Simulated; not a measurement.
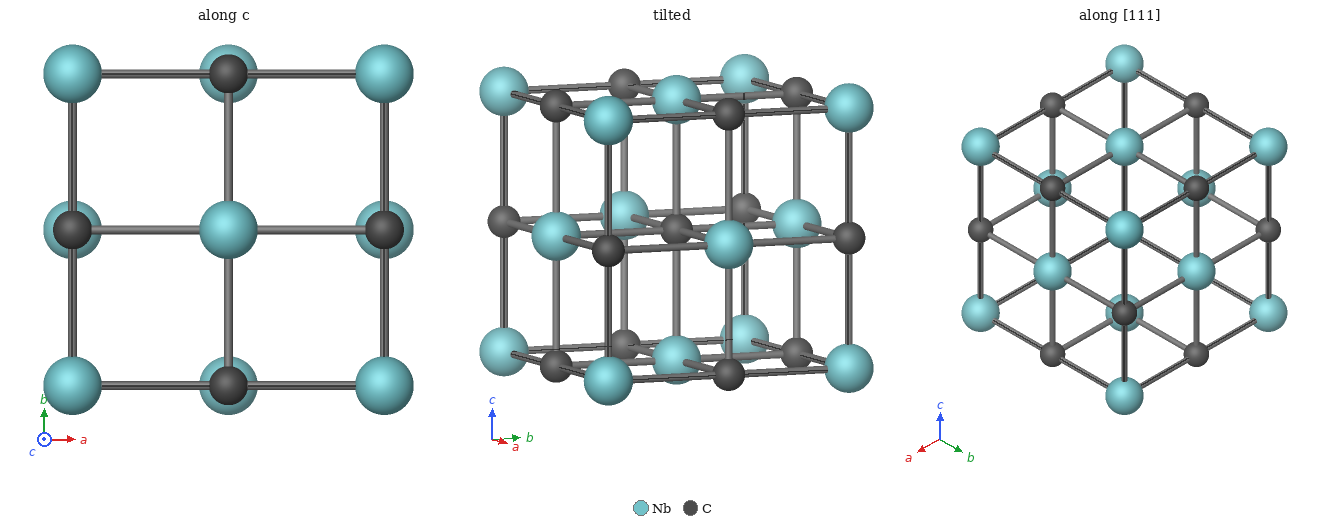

Ball-and-stick representation of a periodic structure, projected along the c axis, slightly off an axis and along [111]. Lines trace the edges of the conventional unit cell.

What is the chemical formula?

NbC. The cell holds 4 Nb, 4 C, counting shared atoms by their share.

Identify the Bravais lattice.

Face-centred cubic.

Describe the environment of the C atoms.

Each C has six Nb in an octahedral arrangement.

How do the bonded atoms link up through the crystal?

The bonds build a three-dimensional framework.

Provenance: a structure as deposited in the Crystallography Open Database. The cell was then set to another volume. It was run through an electronic-structure code as a DFT input.

Timing: the PBE single point with spin-orbit coupling behind this (2 atoms in its input) took 4 s of wall time on 4 threads of Arm Neoverse V1, with a peak memory of 0.47 GiB. The host was shared, and the program was a development build.
